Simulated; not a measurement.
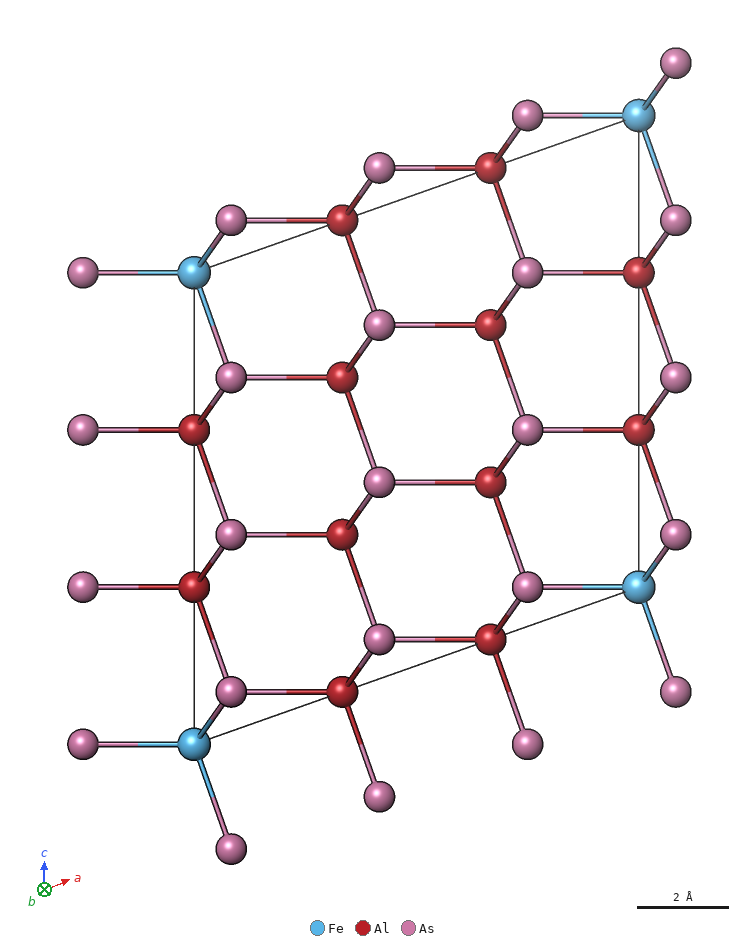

Shown here is a ball-and-stick view of the crystal, taken along the b axis. Thin lines show the simulation cell, with boundary atoms drawn in all their periodic places. A few atoms beyond the faces are included.

Cell dimensions are a = 12.01 Å, b = 12.01 Å, c = 12.01 Å, α = 60.00°, β = 60.00°, γ = 60.00°.

The composition is Al26FeAs27.

> What lattice type does the structure have?

Face-centred cubic.

> Which atoms are bonded to Al?

Each Al has four As in a tetrahedral arrangement at about 2.5 Å.

> Give the coordination environment of Fe.

Four As in a tetrahedral arrangement at about 2.5 Å.

> What do the bonds build: molecules, chains, layers or a framework?

The bonds build a three-dimensional framework.

The structure was taken from a structure as deposited in the Crystallography Open Database, repeated into a supercell with a point defect put in. Earlier steps of the study may have refined or changed the cell and positions. The program was used for an electronic-structure calculation on it.

The run behind this (54 atoms in its input) took 2.3 min of wall time on 4 threads of Arm Neoverse V1, with a peak memory of 6.5 GiB. Command: `dft run input.yaml --threads 4 --pin off --max-ram 10240MiB --backend cpu --events-out ev --progress --plain --runs-dir out`. The host was shared, and the program was a development build.
